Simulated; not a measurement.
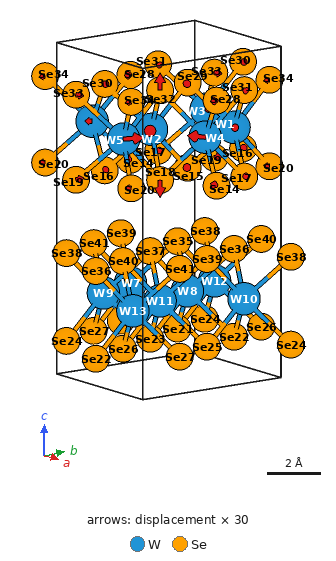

This is a relaxation of a defect cell of composition W13Se28 (cell charge −3). The starting structure is drawn; red arrows show the displacements, magnified 30 times.

Style: ball-and-stick. Shown: the cell of the calculation, slightly off an axis.

Case: W vacancy (site d), charge -3, atoms relaxed at the host's cell.

All numbers below come from DFT PBE+D3(BJ), scalar-relativistic, plane waves, PAW. (plane-wave cutoff 420 eV; k-point mesh 2 × 2 × 2; occupations gaussian; smearing width 0.01 eV; collinear spin; atoms relaxed in a fixed cell; force threshold 0.025 eV/Å; at most 45 steps)

**What happened in the run?**

After 3 accepted moves (5 points after the start) the energy has fallen by 11.0 meV per cell of the calculation. The largest force component goes from 0.17 to 0.012 eV/Å. The line search rejected the trial steps at points 1, 4 of the run, counted from 0. The largest moves, 0.029 Å, are those of W atoms. Largest moves by element: W 0.029 Å, Se 0.024 Å. The cell doesn't change. Among the contacts that change: W–W 3.176 → 3.127 Å, W–W 3.250 → 3.234 Å, W–W 3.226 → 3.236 Å, Se–W 2.514 → 2.523 Å.

Limits of the set-up: the cell is charged, on a uniform background, and energies carry no finite-size correction.

Timing: the PBE+D3(BJ) relaxation behind this (41 atoms in its input) took 11 min of wall time on 4 threads of Arm Neoverse V1, with a peak memory of 5.7 GiB. The command was `dft run input.yaml --threads 4 --pin off --max-ram 10240MiB --backend cpu --events-out ev --progress --plain --runs-dir out`. The machine was shared, so the time is rough. The program was a development build.
